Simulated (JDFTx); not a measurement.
# Energy of BeTe along an even scaling of the cell

System: BeTe (2 atoms in the cell).
Method: Kohn-Sham DFT of a periodic cell, r2SCAN, SG15-PBE-1.2, no spin polarisation (JDFTx 1.7.0 (patched build)).

The 7 runs differ only in the geometry, by an even scaling of the cell at fixed fractional positions. The structure derives from an entry of the Crystallography Open Database.

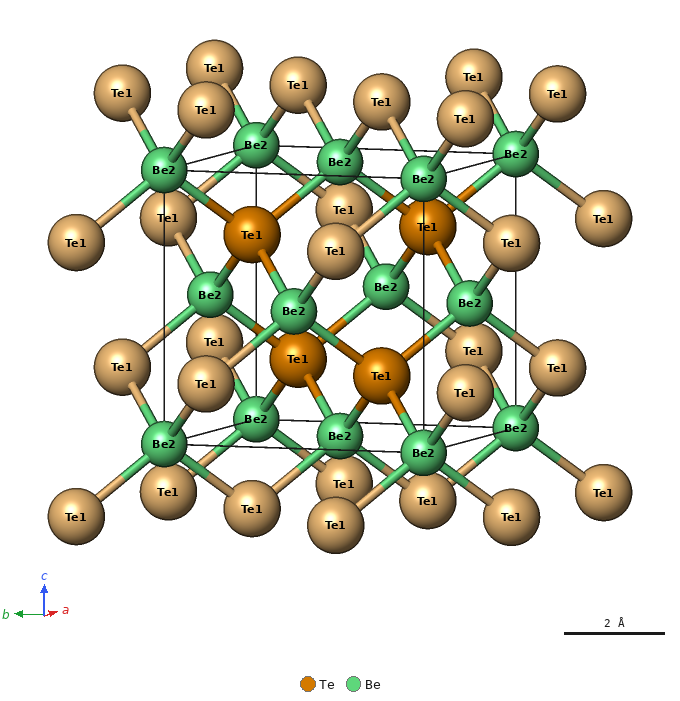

Figure 1. The structure of run 4 (ball-and-stick view of the cell 4 times as large as that of the calculation, set on its symmetry axes, seen at an oblique angle; neighbours outside the cell are drawn fainter; atoms are numbered from 1 in the order of the input).

### Input of run 4
```
lattice \
    0.0000000000     2.7700000000     2.7700000000 \
    2.7700000000     0.0000000000     2.7700000000 \
    2.7700000000     2.7700000000     0.0000000000
latt-scale 1.889726124626 1.889726124626 1.889726124626
coords-type Lattice
ion Te     0.7500000000     0.7500000000     0.7500000000 1
ion Be     0.0000000000     0.0000000000     0.0000000000 1

ion-species pseudo/Te.upf
ion-species pseudo/Be.upf
elec-cutoff 40 320
elec-ex-corr mgga-x-r2scan mgga-c-r2scan
kpoint-folding 6 6 6
elec-smearing Fermi 0.0018374661
elec-n-bands 16
electronic-SCF nIterations 100 energyDiffThreshold 1e-09
electronic-minimize nIterations 30 energyDiffThreshold 1e-7
forces-output-coords Cartesian

dump-name run.$VAR
dump End Ecomponents EigStats BandEigs Kpoints Forces Stress ElecDensity KEdensity
```

Command:
```bash
jdftx -c 1 -i BeTe.in -o BeTe.out
```

Run 5 differs from it as follows:
```diff
-    0.0000000000     2.7700000000     2.7700000000 \
-    2.7700000000     0.0000000000     2.7700000000 \
-    2.7700000000     2.7700000000     0.0000000000
+    0.0000000000     2.7883449055     2.7883449055 \
+    2.7883449055     0.0000000000     2.7883449055 \
+    2.7883449055     2.7883449055     0.0000000000
```

### Results, with one run withheld

| run | volume per atom (Å³) | free energy per atom, from the lowest run given (meV) | pressure (GPa) | gap on the mesh (eV) |
| --- | --- | --- | --- | --- |
| 1 | 19.979 | 55.95 | 8.36 | 2.21 |
| 2 | 20.404 | 36.24 | 6.49 | 2.27 |
| 3 | 20.829 | 21.26 | 4.79 | 2.32 |
| 4 | 21.254 | 10.57 | 3.26 | 2.37 |
| 5 | 21.679 | ? | ? | ? |
| 6 | 22.104 | 0.00 | 0.55 | 2.46 |
| 7 | 22.529 | 0.07 | −0.62 | 2.50 |

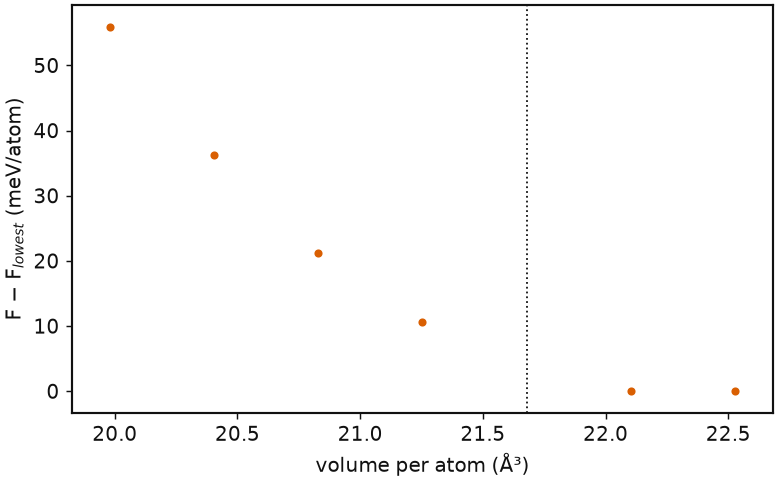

Figure 2. Free energy per atom of the runs given; the dotted line marks run 5.

Fit the runs given and predict run 5.

A cubic polynomial in V^(−2/3) (the Birch–Murnaghan form), fitted to the 6 runs given, misses them by at most 0.12 meV per atom. With x = V^(−2/3) − 0.13075 Å⁻², it reads F = 12.699 + 5586.7 x + 5.9036e+05 x² − 1.8191e+06 x³ (meV per atom). At run 5 it gives 3.49 meV per atom, and the run itself gives 3.19. The slope of the fit gives a pressure −dF/dV of 1.93 GPa there, and the run prints 1.84 GPa. The two needn't agree exactly: the fit is approximate, and the printed stress carries an error of its own. The fit has its minimum at 22.327 Å³ per atom, where V d²F/dV² gives 62.5 GPa: the bulk modulus at this level, since symmetry fixes the shape and the positions. The gap on the mesh goes, without turning, from 2.21 eV in run 1 to 2.50 eV in run 7; run 5 has 2.42 eV. These are gaps of this functional on this mesh, which can miss the band edges; they aren't the measured gap.

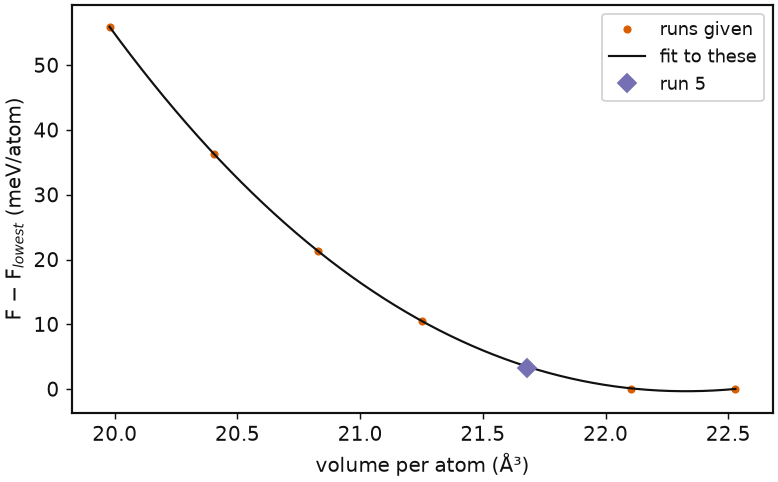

Figure 3. The fit and the withheld run.

### Some lines of the output (run 5)
```
[...]
unit cell volume = 292.594
     Etot =     -100.3209880455242171
        F =     -100.3209880455243024
	HOMO-LUMO gap: +0.088803
	Optical gap  : +0.154713 at state 0 ( [ +0.000000 +0.000000 +0.000000 ] spin 0 )
```

Notes: Points of doubt noted for this run: metagga forces on grid.

Cost: 7 timed runs behind this (r2SCAN equation of state; inputs of 2 atoms) took 6 to 9.9 min of wall time each (median 8.7 min), on one thread of Arm Neoverse V1. The hosts were shared with other jobs, which can slow a run.
